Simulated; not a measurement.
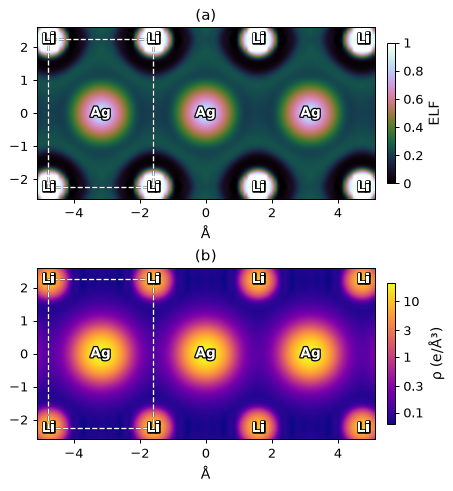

LiAg. (a) electron localisation function; (b) valence charge density (pseudo) on the (11̄0) plane of the conventional cell.

Space group Pm-3m.

Computed with DFT PBE, scalar-relativistic, plane waves, PAW.

> Interpret the plot.

- Atoms in the plane: Li and Ag.
- Li–Ag (2.75 Å): ρ is about 0.17 e/Å³ halfway; the ELF is about 0.25 at the midpoint (no shared electron pair shows on this line).
- Between the atoms the lowest density in this plane is 0.06 e/Å³.
- The features right at Li and Ag lie inside the PAW spheres, where the map follows smoothed inner orbitals and isn't to be read closely.

The PBE cell relaxation behind this (2 atoms in its input) took 13 s of wall time on one thread of Intel Xeon at 2.7 GHz, with a peak memory of 0.38 GiB. The host was shared with other jobs. The program was a development build.
